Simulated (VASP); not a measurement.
```xyz
8
Lattice="3.3250 0.0000 0.0000 0.0000 3.3250 0.0000 0.0000 0.0000 11.4014" Properties=species:S:1:pos:R:3 pbc="T T T"
Ta    0.0000    0.0000    5.6959
Ta    1.6625    1.6625   11.3966
Ta    1.6625    0.0000    2.8456
Ta    0.0000    1.6625    8.5463
P     0.0000    0.0000   10.4485
P     1.6625    1.6625    4.7478
P     0.0000    1.6625    1.8974
P     1.6625    0.0000    7.5981
```

Space group I4₁md; a structure from a database of computed crystals, not necessarily the ambient phase.

Level of theory: Kohn-Sham DFT of a periodic cell, PBE, VASP PAW PBE potentials, recommended in VASP.

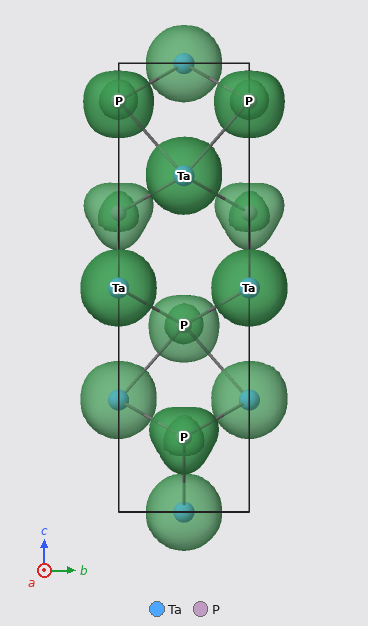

TaP. Isosurface of the valence pseudo-density at 0.6 e/Å³ (green), seen along the a axis. Sticks mark near contacts.

Core electrons are frozen (PAW), and the valence fields are smoothed inside the atomic spheres.

Question: What does this surface tell about the bonding?

Answer: At this value the density breaks into separate islands; it holds about 55 % of the electrons treated as valence. It bridges none of the near contacts. It is pinched off along the shortest Ta–P (2.53 Å) contacts. On the grid the lowest density along these lines, outside the cores, is 0.45 e/Å³ (Ta–P, 2.53 Å).

Cost: the PBE single point behind this (4 atoms in its input) took 4.2 min of wall time on one MPI rank of AMD EPYC 9R45 (Zen 5). Command: `mpirun -np 1 vasp_std > vasp.out`. The host was shared, so the time is rough.
